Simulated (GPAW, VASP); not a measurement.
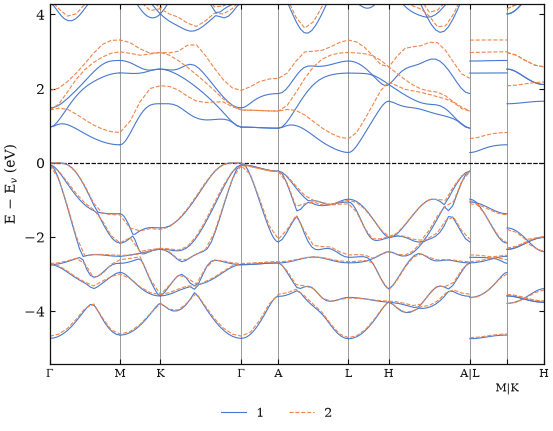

Band structures of CdI2-type ZrSe₂, space group P-3m1, 3 atoms in the cell (a = 3.798 Å, c = 6.192 Å (hexagonal axes)), by two methods on the same cell. Each is counted from its own valence-band top.

### Which curve is which? The methods: PBE+U (2 eV) (GPAW), LDA (VASP).

1 is LDA (VASP); 2 is PBE+U (2 eV) (GPAW). LDA (VASP) gives a gap of 0.28 eV along the path and PBE+U (2 eV) (GPAW) gives a gap of 0.65 eV along the path.

Settings. LDA (VASP): VASP PAW LDA potentials, release 64 (Zr_sv, Se), no spin polarisation, no spin-orbit coupling, 8×8×6 k mesh, 520 eV cutoff, Gaussian smearing of 0.02 eV (VASP 6.6.1). PBE+U (2 eV) (GPAW): Zr d U = 2 eV, GPAW PAW data sets (gpaw-data 1.2.1), no spin polarisation, no spin-orbit coupling, 6×6×3 k mesh, 600 eV cutoff, Fermi-Dirac smearing of 0.05 eV (GPAW).

The two runs differ in program as well. Spin-orbit coupling is left out, which matters for Se. LDA, GGA and most meta-GGA functionals understate gaps.

Wall times: PBE+U band structure in GPAW, 50 s on one thread of AMD EPYC 7R43 (Zen 3). The times give a sense of scale, and aren't a controlled comparison. The hosts were shared, so the times are rough.
